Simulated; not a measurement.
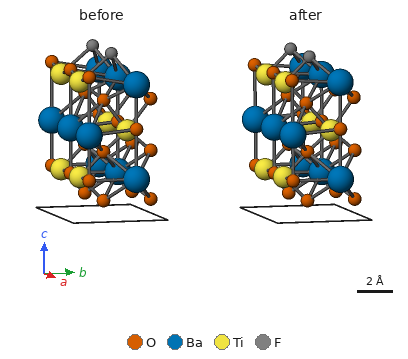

The structure of a slab of composition Ba3Ti3O9F (cut from the Pm-3m phase) before (left) and after (right) a constrained relaxation, at one scale.

The picture is a ball-and-stick view of the 2 × 1 repeat of the cell, outlined in the plane, without the vacuum (origin shifted), seen slightly off an axis.

Case: F put at a hollow Ti-Ba-Ba site. The slab is the (1 1 0) face of BaTiO3 with F on it. 7 atoms are held fixed.

These are results of DFT PBEsol, scalar-relativistic, plane waves, PAW, not measurements. Set-up: plane-wave cutoff 420 eV; k-point mesh 7 × 5 × 1; occupations gaussian; smearing width 0.05 eV; collinear spin; dipole correction; atoms relaxed in a fixed cell; force threshold 0.03 eV/Å; at most 70 steps.

Q: Summarise the run.

A: The atom that moves furthest is the F atom (0.40 Å at 63° to the normal (−c side)). Largest moves by element: F 0.40 Å, O 0.19 Å, Ba 0.14 Å, Ti 0.09 Å. The lattice vectors keep their values. Some distances before and after: F–Ti 2.442 → 2.016 Å, Ba–O 3.360 → 3.138 Å, Ba–O 2.649 → 2.821 Å, Ba–O 3.020 → 2.867 Å. Among the angles between lasting bonds that change: Ba–O–Ba 159.4° → 172.2°, O–Ti–F 78.0° → 89.9°, Ti–O–Ti 166.0° → 177.3°. The energy falls by 0.790 eV per cell of the calculation in 7 accepted moves (8 points after the start). Largest force component: 2.5 eV/Å at the start, 0.014 eV/Å at the end. The line search rejected the trial step at point 5 of the run, counted from 0. Cost: 42 min on 2 threads of Arm Neoverse N1, with other jobs on the host, peak memory 1.5 GiB.

Limits of the set-up: the periodic images lie only 4.0 Å apart, so the values are limited by the cell's size.
